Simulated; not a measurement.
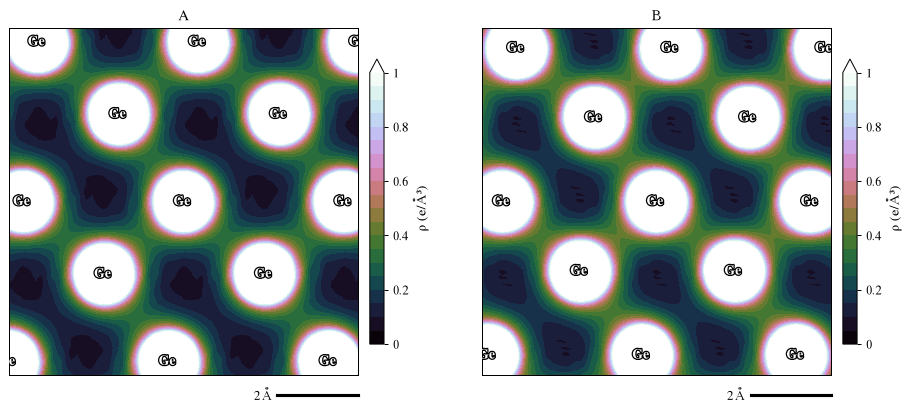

Ge. The valence electron density of two cells that differ in size, on the (110) plane of each (indices in the axes of the calculation cell), at one length scale and on one colour scale; one has 18.3 and the other 20.6 Å³ an atom.

Level of theory: Kohn-Sham DFT of a periodic cell, PBEsol, built-in PAW.

In a PAW calculation such maps are meaningful between the atoms, not at the nuclei.

Q: Which panel shows the smaller cell, and what does the compression change?

A: Panel B is the smaller cell, by 11 % in volume. From the larger cell to the smaller, the shortest Ge–Ge contact goes from 2.67 to 2.56 Å, and the density at its midpoint from 0.34 to 0.4 e/Å³; the pressure goes from −7 to 0.9 GPa.

Cost: of two timed runs behind this (PBEsol single point; inputs of 4 atoms), the shorter took 7.1 s of wall time and the longer 8.6 s, on one thread of Intel Xeon at 2.3 GHz. The hosts were shared with other jobs. The program was a development build.
